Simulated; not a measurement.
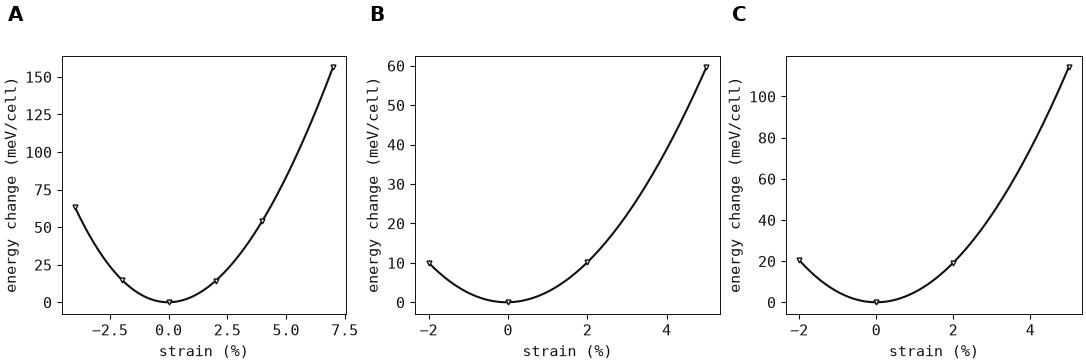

Each panel shows the energy change against strain for one of these solids: BN, P-6m2 (No. 187), strain kind along y; Sb, P-3m1 (No. 164), strain kind biaxial; VS₂, P-3m1 (No. 164), strain kind along x.

Calculation: a free-standing sheet under strain in its plane, atoms relaxed at each strain, energy counts from the given unstrained cell, stress is positive in compression, the sheet is isolated along c, plane waves with PAW datasets, Γ-centred k mesh. Level: PBE with D3(BJ), no spin polarisation.

### Which panel belongs to which solid?

A is Sb (energy change from 0 meV/cell to 156 meV/cell); B is VS₂ (energy change from 0.00 meV/cell to 59.54 meV/cell); C is BN (energy change from 0 meV/cell to 114 meV/cell).

For BN, limits of the calculation: xc potential rough in thin density.

For Sb, limits of the calculation: a crossing between the sampled k points may be missed; odd k mesh can miss points on the zone edge.

For VS₂, limits of the calculation: no spin polarisation, a magnetic state may lie lower; xc potential rough in thin density.

Wall time of the runs with 2 to 3 atoms in the input: PBE+D3(BJ) cell relaxation (3 runs), 12 to 37 s each; PBE+D3(BJ) relaxation (11 runs), 23 to 44 s each. They ran on 1 to 2 threads (processor not recorded). Each time covers all that its run computed. The program was a development build.
